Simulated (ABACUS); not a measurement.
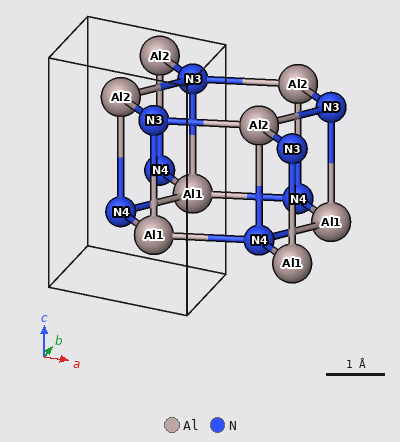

**Figure 1.** The input geometry (ball-and-stick view of the cell of the calculation, repeated 2 × 2 × 1, seen slightly off an axis; atoms are numbered from 1 in the order of the input).

# Single-point calculation at one volume of an equation of state of AlN (part 1 of 2)

- system: AlN (P6₃/mmc, 4 atoms in the cell)
- method: Kohn-Sham DFT of a periodic cell, PBE, PseudoDojo NC SR 0.4.1 PBE standard, no spin polarisation (ABACUS 3.10.1)

The structure derives from a Materials Project entry. It belongs to a series of runs on one base structure; here: volume scaled by 0.96.

## Input
```
INPUT_PARAMETERS
suffix              AlN
calculation         scf
basis_type          pw
pseudo_dir          ./
symmetry            1
dft_functional      pbe
ecutwfc             84
pseudo_rcut         10
nspin               1
nbands              12
ks_solver           dav
smearing_method     fd
smearing_sigma      0.00367493
scf_thr             1e-08
scf_nmax            100
mixing_type         broyden
mixing_beta         0.7
cal_force           1
cal_stress          1
kpar                4
```

## File STRU
```
ATOMIC_SPECIES
Al 26.9815 Al.upf
N 14.0070 N.upf

LATTICE_CONSTANT
1.8897261246

LATTICE_VECTORS
3.2673519336 0.0000000000 0.0000000000
-1.6336759668 2.8296097776 0.0000000000
0.0000000000 0.0000000000 4.1309673730

ATOMIC_POSITIONS
Direct

Al
0.0
2
0.6666666667 0.3333333333 0.2500000000 1 1 1
0.3333333333 0.6666666667 0.7500000000 1 1 1

N
0.0
2
0.6666666667 0.3333333333 0.7500000000 1 1 1
0.3333333333 0.6666666667 0.2500000000 1 1 1
```

## File KPT
```
K_POINTS
0
Gamma
9 9 7 0 0 0
```

Command:
```bash
OMP_NUM_THREADS=1 mpirun -np 4 abacus > log
```

## What the program printed
```
ABACUS v3.10.1

               Atomic-orbital Based Ab-initio Computation at UStc

 ------------------------------------------------------------------------------------

 READING GENERAL INFORMATION
                           global_out_dir = OUT.AlN/
                           global_in_card = INPUT
                               pseudo_dir = ./
                              orbital_dir =
                                    DSIZE = 4
                                    GSIZE = 1

 READING UNITCELL INFORMATION
                                    ntype = 2
                  lattice constant (Bohr) = 1.88973
              lattice constant (Angstrom) = 1

 READING ATOM TYPE 1
                               atom label = Al
                      L=0, number of zeta = 1
                      L=1, number of zeta = 1
                      L=2, number of zeta = 1
             number of atom for this type = 2

 READING ATOM TYPE 2
                               atom label = N
                      L=0, number of zeta = 1
                      L=1, number of zeta = 1
                      L=2, number of zeta = 1
             number of atom for this type = 2

                        TOTAL ATOM NUMBER = 4
DIRECT COORDINATES
    atom                   x                   y                   z     mag                  vx                  vy                  vz
taud_Al1            0.6666666667        0.3333333333        0.2500000000  0.0000        0.0000000000        0.0000000000        0.0000000000
taud_Al2            0.3333333333        0.6666666667        0.7500000000  0.0000        0.0000000000        0.0000000000        0.0000000000
taud_N1            0.6666666667        0.3333333333        0.7500000000  0.0000        0.0000000000        0.0000000000        0.0000000000
taud_N2            0.3333333333        0.6666666667        0.2500000000  0.0000        0.0000000000        0.0000000000        0.0000000000

                          Volume (Bohr^3) = 257.733
                             Volume (A^3) = 38.1921

 Lattice vectors: (Cartesian coordinate: in unit of a_0)
             +3.26735                  +0                  +0
             -1.63368            +2.82961                  +0
                   +0                  +0            +4.13097
 Reciprocal vectors: (Cartesian coordinate: in unit of 2 pi/a_0)
            +0.306058           +0.176703                  -0
                   -0           +0.353406                  -0
                   +0                  -0           +0.242074
 The esolver type has been set to : ksdft_pw

                PAO radial cut off (Bohr) = 10

 Read in pseudopotential file is Al.upf
                     pseudopotential type = NC
          exchange-correlation functional = PBE
                 nonlocal core correction = 1
                        valence electrons = 3
                                     lmax = 2
                           number of zeta = 2
                     number of projectors = 6
                           L of projector = 0
                           L of projector = 0
                           L of projector = 1
                           L of projector = 1
                           L of projector = 2
                           L of projector = 2
                PAO radial cut off (Bohr) = 10

 Read in pseudopotential file is N.upf
                     pseudopotential type = NC
          exchange-correlation functional = PBE
                 nonlocal core correction = 1
                        valence electrons = 5
                                     lmax = 1
                           number of zeta = 2
                     number of projectors = 4
                           L of projector = 0
                           L of projector = 0
                           L of projector = 1
                           L of projector = 1
     initial pseudo atomic orbital number = 16

 SETUP THE ELECTRONS NUMBER
            electron number of element Al = 3
      total electron number of element Al = 6
             electron number of element N = 5
       total electron number of element N = 10
            AUTOSET number of electrons:  = 16
                           occupied bands = 8
                                   NBANDS = 12
                                   NLOCAL = 36

 SETUP THE PLANE WAVE BASIS
 energy cutoff for charge/potential (unit:Ry) = 336
            fft grid for charge/potential = [ 40, 40, 45 ]
                        fft grid division = [ 1, 1, 1 ]
        big fft grid for charge/potential = [ 40, 40, 45 ]
                                     nbxx = 72000
                                     nrxx = 72000

 SETUP PLANE WAVES FOR CHARGE/POTENTIAL
                    number of plane waves = 26757
                         number of sticks = 877

 PARALLEL PW FOR CHARGE/POTENTIAL
     PROC   COLUMNS(POT)             PW
        1            877          26757
 --------------- sum -------------------
        1            877          26757
                            number of |g| = 1284
                                  max |g| = 30.3607
                                  min |g| = 0

----------- Double Check Mixing Parameters Begin ------------
mixing_type: broyden
mixing_beta: 0.7
mixing_gg0: 1
mixing_gg0_min: 0.1
mixing_ndim: 8
----------- Double Check Mixing Parameters End ------------

 LATTICE VECTORS: (CARTESIAN COORDINATE: IN UNIT OF A0)
             +3.26735                  +0                  +0
             -1.63368            +2.82961                  +0
                   +0                  +0            +4.13097
                       right hand lattice = 1
                                   NORM_A = 3.26735
                                   NORM_B = 3.26735
                                   NORM_C = 4.13097
                           ALPHA (DEGREE) = 90
                           BETA  (DEGREE) = 90
                           GAMMA (DEGREE) = 120

 The lattice vectors have been changed (STRU_SIMPLE.cif)

(for optimal symmetric configuration:)
                             BRAVAIS TYPE = 4
                     BRAVAIS LATTICE NAME = 04. Hexagonal cell
                                    ibrav = 4
                                    IBRAV = 4
                                  BRAVAIS = HEXAGONAL CELL
                       LATTICE CONSTANT A = 3.26735
                                C/A RATIO = 1.26432
Original cell was already a primitive cell.
                        ROTATION MATRICES = 24
              PURE POINT GROUP OPERATIONS = 12
                   SPACE GROUP OPERATIONS = 24
                                       C2 = 3
                                       C3 = 2
                                       C4 = 0
                                       C6 = 0
                                       S1 = 3
                                       S3 = 0
                                       S4 = 0
                                       S6 = 2
                              POINT GROUP = D_3d
                                       C2 = 7
                                       C3 = 2
                                       C4 = 0
                                       C6 = 2
                                       S1 = 7
                                       S3 = 2
                                       S4 = 0
                                       S6 = 2
               POINT GROUP IN SPACE GROUP = D_6h

 SETUP K-POINTS
                                    nspin = 1
                   Input type of k points = Monkhorst-Pack(Gamma)
                                   nkstot = 567
                       right hand lattice = 1
(for reciprocal lattice: )
                             BRAVAIS TYPE = 4
                     BRAVAIS LATTICE NAME = 04. Hexagonal cell
                                    ibrav = 4
                       right hand lattice = 1
(for k-lattice: )
                             BRAVAIS TYPE = 4
                     BRAVAIS LATTICE NAME = 04. Hexagonal cell
                                    ibrav = 4
                       right hand lattice = 1
                        ROTATION MATRICES = 24
                               nkstot_ibz = 48
K-POINTS REDUCTION ACCORDING TO SYMMETRY
     IBZ    DIRECT_X    DIRECT_Y    DIRECT_Z  WEIGHT  ibz2bz
       1  0.00000000  0.00000000  0.00000000  0.0018       0
       2 -0.11111111  0.11111111  0.00000000  0.0106       1
       3 -0.22222222  0.22222222  0.00000000  0.0106       2
       4 -0.33333333  0.33333333  0.00000000  0.0106       3
       5 -0.44444444  0.44444444  0.00000000  0.0106       4
       6 -0.11111111  0.22222222  0.00000000  0.0106      10
       7 -0.22222222  0.33333333  0.00000000  0.0212      11
       8 -0.33333333  0.44444444  0.00000000  0.0212      12
       9  0.44444444  0.44444444  0.00000000  0.0106      13
      10 -0.22222222  0.44444444  0.00000000  0.0106      20
      11  0.44444444  0.33333333  0.00000000  0.0212      21
      12  0.33333333  0.33333333  0.00000000  0.0035      30
      13  0.00000000  0.00000000  0.14285714  0.0035      81
      14 -0.11111111  0.11111111  0.14285714  0.0212      82
      15 -0.22222222  0.22222222  0.14285714  0.0212      83
      16 -0.33333333  0.33333333  0.14285714  0.0212      84
      17 -0.44444444  0.44444444  0.14285714  0.0212      85
      18 -0.11111111  0.22222222  0.14285714  0.0212      91
      19 -0.22222222  0.33333333  0.14285714  0.0423      92
      20 -0.33333333  0.44444444  0.14285714  0.0423      93
      21  0.44444444  0.44444444  0.14285714  0.0212      94
      22 -0.22222222  0.44444444  0.14285714  0.0212     101
      23  0.44444444  0.33333333  0.14285714  0.0423     102
      24  0.33333333  0.33333333  0.14285714  0.0071     111
      25  0.00000000  0.00000000  0.28571429  0.0035     162
      26 -0.11111111  0.11111111  0.28571429  0.0212     163
      27 -0.22222222  0.22222222  0.28571429  0.0212     164
      28 -0.33333333  0.33333333  0.28571429  0.0212     165
      29 -0.44444444  0.44444444  0.28571429  0.0212     166
      30 -0.11111111  0.22222222  0.28571429  0.0212     172
[... 18 further k points ...]

                               nkstot now = 48
[... K-POINTS DIRECT COORDINATES: 48 rows ...]

           k-point number in this process = 12
       minimum distributed K point number = 12
[... stars of the k points ...]

[... K-POINTS CARTESIAN COORDINATES: 12 rows ...]

[... K-POINTS DIRECT COORDINATES: 12 rows ...]

 SETUP PLANE WAVES FOR WAVE FUNCTIONS
     energy cutoff for wavefunc (unit:Ry) = 84
              fft grid for wave functions = [ 40, 40, 45 ]
                    number of plane waves = 4393
                         number of sticks = 265

 PARALLEL PW FOR WAVE FUNCTIONS
     PROC   COLUMNS(POT)             PW
        1            265           4393
 --------------- sum -------------------
        1            265           4393

 SETUP NONLOCAL PSEUDOPOTENTIALS IN PLANE WAVE BASIS
 Al non-local projectors:
 projector 1 L=0
 projector 2 L=0
 projector 3 L=1
 projector 4 L=1
 projector 5 L=2
 projector 6 L=2
 N non-local projectors:
 projector 1 L=0
 projector 2 L=0
 projector 3 L=1
 projector 4 L=1
      TOTAL NUMBER OF NONLOCAL PROJECTORS = 52

 Init Non-Local PseudoPotential table :
 Init Non-Local-Pseudopotential done.

                                     npwx = 3369

 Make real space PAO into reciprocal space.
       max mesh points in Pseudopotential = 1001
     dq(describe PAO in reciprocal space) = 0.01
                                    max q = 1104

 number of pseudo atomic orbitals for Al is 2
WARNING: norm of atomic wavefunction # 1 of atomic type Al is 0.99999, renormalized
WARNING: norm of atomic wavefunction # 2 of atomic type Al is 0.998797, renormalized

 number of pseudo atomic orbitals for N is 2
WARNING: norm of atomic wavefunction # 2 of atomic type N is 0.999999, renormalized

 -------------------------------------------
 SELF-CONSISTENT
 -------------------------------------------
                                 init_chg = atomic

 PW ALGORITHM --------------- ION=   1  ELEC=   1--------------------------------

 Density error is 1.07216150574
                          Error Threshold = 0.01
----------------------------------------------------------
     Energy           Rydberg                 eV
----------------------------------------------------------
 E_KohnSham     -50.7660280672       -690.7072465414
 E_Harris       -46.2930433506       -629.8491673288
 E_Fermi        0.6651284767         9.0495371854
----------------------------------------------------------

 PW ALGORITHM --------------- ION=   1  ELEC=   2--------------------------------

 Density error is 0.333646998433
                          Error Threshold = 0.00670100941086
```
